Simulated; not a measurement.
# Geometry relaxation, with input and output: InSe (part 3 of 3)

Continued. System: InSe (slab, 8 atoms in the cell). Method: DFT PBE+D3(BJ), scalar-relativistic, plane waves, PAW, PAW set soft_1, no spin polarisation; cutoff 420 eV, 9×9×1 k-mesh, Gaussian smearing of 0.05 eV. The structure derives from an entry of the Crystallography Open Database. The input holds or restrains some coordinates.

Geometry of the input (Å; fractional positions):
```
4.0266  0.0000  0.0000
-2.0133  3.4871  0.0000
0.0000  0.0000  28.2707
Se 0.0000  0.0000  0.1592
In 0.6667  0.3333  0.2050
In 0.6667  0.3333  0.3038
Se 0.0000  0.0000  0.3496
Se -0.0000  0.5000  0.4675
In -0.6667  0.1667  0.5132
In -0.6667  0.1667  0.6120
Se -0.0000  0.5000  0.6578
```

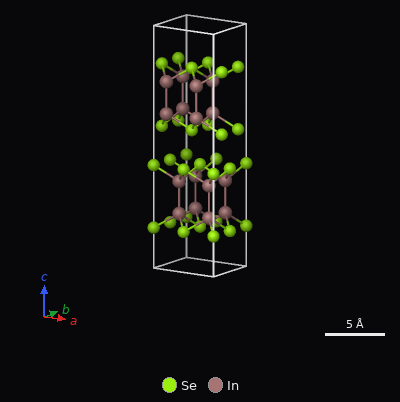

Figure 1. The geometry at step 3 of the log (ball-and-stick view of the 2 × 2 repeat of the cell, with the vacuum cut short, seen slightly off an axis).

The program's output, continued
```
SCF iter   1: F=—  HF=-44274.182666 eV  |F-HF|=—  |Δ(HF+E_count)|=         —  Δρ=7.66e-5  dr2=1.29e-5  ethr=1.10e-7  p=0.000 e·Å  D=1.59e-5 V/Å  ΔV_dip=-0.00 eV  dr2_dipole=2.94e-7  V_vac-E_F(+/−)=5.11/5.11 eV  ⟨swp⟩=3.0  Hψ=3533  notcnv=0  defer=169
efield: sawtooth ramp at fractional position 0.8885 (handed on by an earlier solve), width 0.0400; the density the first Hamiltonian is built on has a dipole p = 0.000 e·Å; the dipole correction subtracts the counter field D = 1.59e-5 V/Å, which shifts the + side's vacuum level by -0.00 eV against the − side's; the planar-averaged density in the ramp window peaks in size at 6.3e-6 e/Å³
preconditioner: auto → Resta (q_TF=auto, 2.223 Å⁻¹)  ε∞=2.4  [insulator: Δε(μ)=1.077 eV  Ē_g=13.850 eV  σ=0.050 eV  W_gap=1.00  n_scr=86 (ndim 8)  ℏωp=16.2 eV  f_vac=0.417  D(μ)=0.00/eV (n_scr^D=0)  ε∞_Penn≈2.4  vacuum switching on, ρ_ref=1.4e-2 e/Å³]
SCF iter   2: F=—  HF=-44274.182658 eV  |F-HF|=—  |Δ(HF+E_count)|=   8.69e-6  Δρ=3.87e-5  dr2=4.43e-6  ethr=1.11e-8  p=-0.000 e·Å  D=-9.52e-5 V/Å  ΔV_dip=0.00 eV  dr2_dipole=7.93e-7  V_vac-E_F(+/−)=5.11/5.11 eV  ⟨swp⟩=1.0  Hψ=2025  notcnv=0  defer=169
SCF iter   3: F=—  HF=-44274.182761 eV  |F-HF|=—  |Δ(HF+E_count)|=   1.03e-4  Δρ=2.30e-5  dr2=7.67e-6  ethr=3.82e-9  p=0.000 e·Å  D=1.66e-4 V/Å  ΔV_dip=-0.00 eV  dr2_dipole=4.15e-6  V_vac-E_F(+/−)=5.11/5.11 eV  ⟨swp⟩=2.0  Hψ=1871  notcnv=0  defer=169  recentre
SCF iter   4: F=—  HF=-44274.182760 eV  |F-HF|=—  |Δ(HF+E_count)|=   9.28e-7  Δρ=3.30e-6  dr2=1.36e-7  ethr=3.82e-9  p=-0.000 e·Å  D=-1.38e-5 V/Å  ΔV_dip=0.00 eV  dr2_dipole=4.63e-8  V_vac-E_F(+/−)=5.11/5.11 eV  ⟨swp⟩=2.0  Hψ=1804  notcnv=0  defer=169
SCF iter   5: F=—  HF=-44274.182760 eV  |F-HF|=—  |Δ(HF+E_count)|=   3.28e-9  Δρ=2.20e-6  dr2=1.23e-7  ethr=1.17e-10  p=0.000 e·Å  D=1.65e-5 V/Å  ΔV_dip=-0.00 eV  dr2_dipole=2.01e-8  V_vac-E_F(+/−)=5.11/5.11 eV  ⟨swp⟩=2.0  Hψ=1900  notcnv=0  defer=169
SCF iter   6: F=—  HF=-44274.182760 eV  |F-HF|=—  |Δ(HF+E_count)|=   8.70e-9  Δρ=1.09e-6  dr2=1.26e-8  ethr=1.06e-10  p=0.000 e·Å  D=8.16e-6 V/Å  ΔV_dip=-0.00 eV  dr2_dipole=1.53e-9  V_vac-E_F(+/−)=5.11/5.11 eV  ⟨swp⟩=1.9  Hψ=1690  notcnv=0  defer=169
SCF iter   7: F=-44274.182760 eV  HF=-44274.182760 eV  |F-HF|=8.95e-10  |Δ(HF+E_count)|=  2.18e-10  Δρ=4.45e-7  dr2=1.33e-9  ethr=7.76e-12  p=0.000 e·Å  D=6.95e-6 V/Å  ΔV_dip=-0.00 eV  dr2_dipole=3.24e-10  V_vac-E_F(+/−)=5.11/5.11 eV  ⟨swp⟩=13.1  Hψ=11045  notcnv=0
SCF 6 converged in 7 iterations: F = -44274.182760 eV  dr2 = 1.33e-9
relax step   6: F+E_penalty+E_count = -44274.18275992 eV  Δ(F+E_penalty+E_count) = -2.073e-6 eV  max|allowed force component| = 1.201e-3 eV/Å  Δτ_max = 0.0024 Å  (7 SCF iters, accepted)
SCF converged after 7 iterations
Free energy (F): -44274.182760 eV
Harris-Foulkes:  -44274.182760 eV  (|F-HF|=8.95e-10)
Internal energy: -44274.182760 eV  (E = F + TS)
E sigma→0 (E₀):  -44274.182760 eV
Fermi energy:    2.177736 eV
Dipole field:    D = -0.000010 V/Å  (p = -0.000022 e·Å, saw-weighted, corrected)
Work function:   Φ+ = 5.1107 eV   Φ− = 5.1105 eV
Levels:          The Fermi level and band energies are counted from a zero that moves with the ramp; work functions are not
--- Per-component energies (eV) ---
  E_band       = -2426.693497
  E_kinetic    = 1314.857147
  E_local      = -86044.990848  (includes V_loc(G=0)·N_el)
  E_nonlocal   = -108.731196
  E_hartree    = 42496.079181
  E_xc         = -910.681149
  E_vxc        = -716.911176  (∫ρ·V_xc dr)
  E_paw        = -25358.612875  (= ΣΔE_a)
  E_vpaw       = -1863.070082  (= ΣTr[D̂ρ^β])
  E_aug_tail   = -0.000881  (compensation charges beyond the density's cutoff)
  E_efield     = 0.000000  (sawtooth field / dipole correction)
  E_vefield    = -0.000141  (∫n·V_field dr)
  E_ewald      = 24339.956513
  E_disp       = -2.058652  (pairwise vdW)
  E_smearing   = -0.000000  (= −TS)
  E_closure    = 0.000000  (closes the sum)
  Σ components = -44274.182760   (vs F -44274.182760, Δ=0.00e0)
--- Forces (eV/Å), atoms counted from 1 ---
  atom   1  Se    -0.00067842    -0.00039169     0.00072326
  atom   2  In    -0.00147993    -0.00085444    -0.00120121
  atom   3  In     0.01297111     0.00748887     0.00097486
  atom   4  Se    -0.01399091    -0.00807766    -0.00048774
  atom   5  Se     0.01398988     0.00807706     0.00021579
  atom   6  In    -0.01297007    -0.00748827    -0.00069757
  atom   7  In     0.00147990     0.00085442     0.00051302
  atom   8  Se     0.00067848     0.00039172    -0.00005424
  max |Σ_I F_I| component: 1.38e-5 eV/Å
--- Band table (eV; the first three rows and the last of 25) ---
  k-point 0: bands = ["-45.3908", "-45.3908", "-45.3907", "-45.3907", "-45.3666", "-45.3661", "-45.3656", "-45.3655", "-45.3567", "-45.3565", "-45.3445", "-45.3445", "-45.3443", "-45.3443", "-45.3156", "-45.3155", "-45.3154", "-45.3153", "-45.3048", "-45.3046", "-12.7259", "-12.7258", "-12.5413", "-12.5412", "-12.5406", "-12.5405", "-12.4601", "-12.4601", "-12.4600", "-12.4600", "-12.4458", "-12.4457", "-12.4456", "-12.4455", "-12.2731", "-12.2730", "-12.2729", "-12.2728", "-12.2457", "-12.2423", "-11.3582", "-11.1864", "-11.1255", "-11.0360", "-4.1625", "-3.9862", "-2.0073", "-1.5513", "0.6492", "0.7581", "0.8406", "0.8475", "0.8703", "0.8883", "0.8936", "0.9159", "0.9967", "1.5784", "2.7148", "3.3699", "4.1155", "4.1980", "6.3479", "6.3501", "6.3533", "6.3583", "6.8378", "6.9771", "7.4796", "7.5394"]
  k-point 1: bands = ["-45.3908", "-45.3908", "-45.3907", "-45.3907", "-45.3666", "-45.3661", "-45.3656", "-45.3655", "-45.3567", "-45.3565", "-45.3445", "-45.3445", "-45.3443", "-45.3442", "-45.3156", "-45.3155", "-45.3154", "-45.3153", "-45.3048", "-45.3046", "-12.7255", "-12.7252", "-12.5830", "-12.5798", "-12.5394", "-12.5393", "-12.5029", "-12.5005", "-12.4530", "-12.4530", "-12.4526", "-12.4525", "-12.4385", "-12.4384", "-12.3019", "-12.3001", "-12.2740", "-12.2739", "-12.2043", "-12.2038", "-11.2305", "-11.0658", "-11.0077", "-10.9234", "-4.0860", "-3.9360", "-1.9936", "-1.6748", "0.0105", "0.1774", "0.2447", "0.3347", "0.6538", "0.6633", "0.7654", "0.7683", "1.1035", "1.6358", "3.3626", "3.7374", "4.6962", "4.7519", "5.7343", "5.8094", "6.4660", "6.4669", "6.8946", "6.9880", "7.1687", "7.2888"]
  k-point 2: bands = ["-45.3908", "-45.3907", "-45.3907", "-45.3906", "-45.3665", "-45.3662", "-45.3656", "-45.3655", "-45.3566", "-45.3565", "-45.3445", "-45.3444", "-45.3443", "-45.3442", "-45.3156", "-45.3155", "-45.3154", "-45.3153", "-45.3047", "-45.3045", "-12.7396", "-12.7372", "-12.6528", "-12.6480", "-12.5967", "-12.5926", "-12.5373", "-12.5372", "-12.4615", "-12.4614", "-12.4335", "-12.4334", "-12.4186", "-12.4185", "-12.3209", "-12.3196", "-12.2764", "-12.2764", "-12.1616", "-12.1615", "-10.9084", "-10.7609", "-10.7082", "-10.6382", "-3.9266", "-3.8685", "-2.1966", "-2.1417", "-1.0741", "-0.7657", "-0.5616", "-0.0728", "0.3187", "0.3210", "0.4614", "0.4623", "1.1529", "1.4525", "3.9453", "4.0623", "4.3644", "4.5566", "5.9807", "6.0763", "6.2337", "6.4096", "6.6236", "6.6323", "7.3686", "7.4869"]
  k-point 24: bands = ["-45.3907", "-45.3907", "-45.3905", "-45.3905", "-45.3666", "-45.3662", "-45.3657", "-45.3656", "-45.3565", "-45.3564", "-45.3445", "-45.3443", "-45.3442", "-45.3440", "-45.3156", "-45.3156", "-45.3154", "-45.3154", "-45.3047", "-45.3044", "-12.8433", "-12.8326", "-12.7354", "-12.7282", "-12.6684", "-12.6681", "-12.5453", "-12.5450", "-12.4706", "-12.4705", "-12.3972", "-12.3971", "-12.3823", "-12.3822", "-12.3328", "-12.3318", "-12.2843", "-12.2841", "-12.1093", "-12.1091", "-10.2017", "-10.0473", "-10.0214", "-9.9602", "-4.2397", "-4.1760", "-3.4917", "-3.3822", "-1.3260", "-1.2576", "-0.6938", "-0.6784", "-0.4432", "-0.4145", "-0.2455", "0.1224", "0.4021", "0.4312", "3.7077", "3.7511", "3.9660", "4.0471", "5.6825", "5.8082", "5.9793", "6.0503", "6.1717", "6.3335", "8.0339", "8.4271"]
--- Relaxed structure (6 steps of the walk, 6 accepted, 0 SCFs on fresh bases) ---
  F+E_penalty+E_count = -44274.18275992 eV   max|allowed force component| = 1.201e-3 eV/Å
  atoms:
    - { symbol: Se, position: [0.0, 0.0, 0.1591753443] }
    - { symbol: In, position: [0.6666666667, 0.33333333334999987, 0.20497763891940074] }
    - { symbol: In, position: [0.6666666667, 0.33333333334999987, 0.3038168834121736] }
    - { symbol: Se, position: [0.0, 0.0, 0.3495124725699217] }
    - { symbol: Se, position: [0.0, 0.5, 0.45913427854261935] }
    - { symbol: In, position: [-0.6666666667000001, 0.16666666665, 0.5048283170013046] }
    - { symbol: In, position: [-0.6666666667000001, 0.16666666665, 0.6036677721322682] }
    - { symbol: Se, position: [0.0, 0.5, 0.6494665179137719] }
```

Trajectory as extended XYZ (Å, eV, eV/Å), 6 frames, from step=1 to step=6
```
8
Lattice="4.0266 0.0000 0.0000 -2.0133 3.4871 0.0000 0.0000 0.0000 28.2707" Properties=species:S:1:pos:R:3:forces:R:3 step=1 energy=-44274.17388
Se    0.0000    0.0000    4.5000   -0.0004  -0.0002  -0.0003
In    2.0133    1.1624    5.7948   -0.0008  -0.0005   0.0019
In    2.0133    1.1624    8.5892    0.0077   0.0044   0.0199
Se    0.0000    0.0000    9.8823   -0.0067  -0.0038   0.0459
Se   -1.0067    1.7436   13.2152    0.0067   0.0038  -0.0460
In   -3.0200    0.5812   14.5084   -0.0077  -0.0044  -0.0199
In   -3.0200    0.5812   17.3027    0.0008   0.0005  -0.0021
Se   -1.0067    1.7436   18.5975    0.0004   0.0002   0.0003
8
Lattice="4.0266 0.0000 0.0000 -2.0133 3.4871 0.0000 0.0000 0.0000 28.2707" Properties=species:S:1:pos:R:3:forces:R:3 step=2 energy=-44274.17444
Se    0.0000    0.0000    4.5000   -0.0007  -0.0004   0.1398
In    2.0133    1.1624    5.8156   -0.0015  -0.0009   0.0535
In    2.0133    1.1624    8.6498    0.0134   0.0077  -0.0853
Se    0.0000    0.0000    9.9582   -0.0148  -0.0085  -0.1181
Se   -1.0067    1.7436   13.0257    0.0146   0.0084   0.0880
In   -3.0200    0.5812   14.3295   -0.0132  -0.0076   0.0326
In   -3.0200    0.5812   17.1461    0.0016   0.0009  -0.0676
Se   -1.0067    1.7436   18.4470    0.0007   0.0004  -0.0428
8
Lattice="4.0266 0.0000 0.0000 -2.0133 3.4871 0.0000 0.0000 0.0000 28.2707" Properties=species:S:1:pos:R:3:forces:R:3 step=3 energy=-44274.18134
Se    0.0000    0.0000    4.5000   -0.0006  -0.0003   0.0444
In    2.0133    1.1624    5.8014   -0.0012  -0.0007  -0.0040
In    2.0133    1.1624    8.6034    0.0110   0.0064   0.0009
Se    0.0000    0.0000    9.9007   -0.0112  -0.0065  -0.0158
Se   -1.0067    1.7436   13.0670    0.0111   0.0064   0.0051
In   -3.0200    0.5812   14.3626   -0.0110  -0.0064  -0.0064
In   -3.0200    0.5812   17.1615    0.0012   0.0007  -0.0125
Se   -1.0067    1.7436   18.4580    0.0006   0.0003  -0.0116
8
Lattice="4.0266 0.0000 0.0000 -2.0133 3.4871 0.0000 0.0000 0.0000 28.2707" Properties=species:S:1:pos:R:3:forces:R:3 step=4 energy=-44274.18250
Se    0.0000    0.0000    4.5000   -0.0006  -0.0004   0.0209
In    2.0133    1.1624    5.7979   -0.0014  -0.0008  -0.0097
In    2.0133    1.1624    8.5943    0.0121   0.0070   0.0075
Se    0.0000    0.0000    9.8886   -0.0127  -0.0073  -0.0070
Se   -1.0067    1.7436   13.0171    0.0127   0.0073   0.0013
In   -3.0200    0.5812   14.3105   -0.0121  -0.0070  -0.0073
In   -3.0200    0.5812   17.1059    0.0014   0.0008  -0.0012
Se   -1.0067    1.7436   18.4013    0.0006   0.0004  -0.0044
8
Lattice="4.0266 0.0000 0.0000 -2.0133 3.4871 0.0000 0.0000 0.0000 28.2707" Properties=species:S:1:pos:R:3:forces:R:3 step=5 energy=-44274.18276
Se    0.0000    0.0000    4.5000   -0.0007  -0.0004   0.0022
In    2.0133    1.1624    5.7951   -0.0015  -0.0009  -0.0038
In    2.0133    1.1624    8.5891    0.0130   0.0075   0.0029
Se    0.0000    0.0000    9.8811   -0.0141  -0.0081  -0.0022
Se   -1.0067    1.7436   12.9778    0.0141   0.0081   0.0013
In   -3.0200    0.5812   14.2697   -0.0130  -0.0075  -0.0019
In   -3.0200    0.5812   17.0637    0.0015   0.0009   0.0017
Se   -1.0067    1.7436   18.3585    0.0007   0.0004  -0.0001
8
Lattice="4.0266 0.0000 0.0000 -2.0133 3.4871 0.0000 0.0000 0.0000 28.2707" Properties=species:S:1:pos:R:3:forces:R:3 step=6 energy=-44274.18276
Se    0.0000    0.0000    4.5000   -0.0007  -0.0004   0.0007
In    2.0133    1.1624    5.7949   -0.0015  -0.0009  -0.0012
In    2.0133    1.1624    8.5891    0.0130   0.0075   0.0010
Se    0.0000    0.0000    9.8810   -0.0140  -0.0081  -0.0005
Se   -1.0067    1.7436   12.9801    0.0140   0.0081   0.0002
In   -3.0200    0.5812   14.2719   -0.0130  -0.0075  -0.0007
In   -3.0200    0.5812   17.0661    0.0015   0.0009   0.0005
Se   -1.0067    1.7436   18.3609    0.0007   0.0004  -0.0001
```

Summary

```json
{"quantity": "outcome", "value": "converged under the restraints of the input"}
{"quantity": "electrons treated", "value": "116"}
{"quantity": "free energy", "value": "−44274.1828 eV"}
{"quantity": "vacuum level above the Fermi level, top face", "value": "5.11 eV"}
{"quantity": "vacuum level above the Fermi level, bottom face", "value": "5.11 eV"}
{"quantity": "Fermi energy", "value": "2.178 eV"}
{"quantity": "gap on the k-point mesh", "value": "1.08 eV"}
{"quantity": "final volume", "value": "396.96 Å³"}
{"quantity": "vacuum level above the Fermi level (upper face)", "value": "5.11 eV"}
{"quantity": "largest force (length of the vector) at the end, held atoms and coordinates included", "value": "0.016 eV/Å"}
{"quantity": "hardware", "value": "1 thread of Arm Neoverse V1, 24 GiB of memory available, shared host"}
{"quantity": "wall time", "value": "8.8 min"}
{"quantity": "peak memory", "value": "0.89 GiB"}
```
